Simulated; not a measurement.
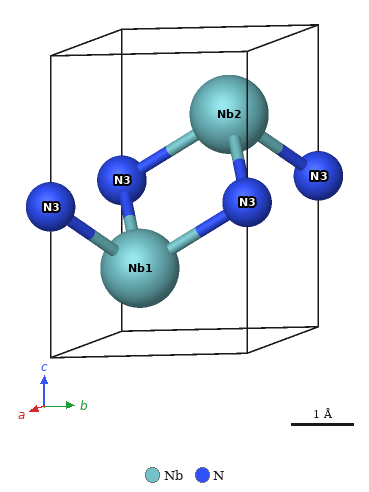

**Figure 1.** The structure as given in the input (ball-and-stick view of the cell of the calculation, seen slightly off an axis; atoms are numbered from 1 in the order of the input). Near neighbours in the crystal (not all of them lie inside the picture): Nb has 3 N at 2.22 Å; N has 6 Nb at 2.22 Å.

**Nb2N: single-point calculation**

The run: single-point calculation of Nb2N (3 atoms in the cell). Method and program: DFT, PBE, plane waves, PAW.

The structure derives from a Materials Project entry.

### The input
```yaml
crystal:
  lattice:
    - [3.2495532372, 0.0, 0.0]
    - [-1.6247766186, 2.8141956543, 0.0]
    - [0.0, 0.0, 4.9819041265]
  atoms:
    - { symbol: Nb, position: [0.6666666667, 0.3333333333, 0.2621208899] }
    - { symbol: Nb, position: [0.3333333333, 0.6666666667, 0.7378791101] }
    - { symbol: "N", position: [0.0, 0.0, 0.5] }
basis:
  ecutwfc: 420
kpoints:
  mp_grid: { grid: [18, 18, 10] }
hamiltonian:
  xc: pbe
scf:
  max_iter: 75
output:
  forces: true
  eigenvalues: true
  stress: true
```

Hardware: 1 thread of Intel Xeon @ 2.70GHz, 189 GiB of memory available, shared host.

Launch command:
```bash
dft run input.yaml --threads 1 --pin off --max-ram 2560MiB --backend cpu --events-out ev --progress --plain --runs-dir out
```

### What the program printed
```
Error: YAML parse error: `scf.occupations.method` is required: fixed only where the cell keeps a band gap throughout the run, explicit beside scf.occupations.values (under evaluate: without them), else a smearing such as fermi_dirac (scf.occupations.width is optional; its entry in the input reference gives the default)
```

### Outcome

| quantity | value |
| --- | --- |
| outcome | refused by the program |
| space group (tolerance 0.01 Å) | P-3m1 (164) |

### Diagnosis

A setting was made wrong on purpose: no occupation method (`scf.occupations`). The program refused the input: “YAML parse error: `scf.occupations.method` is required: fixed only where the cell keeps a band gap throughout the run, explicit beside scf.occupations.values (under evaluate: without them), else a smearing such as fermi_dirac (scf.occupations.width is optional; its entry in the input reference gives the default)”

Run time: the run behind this (3 atoms in its input) lasted 0.05 s of wall time on one thread of Intel Xeon at 2.7 GHz. The machine was shared, and the program was a development build.
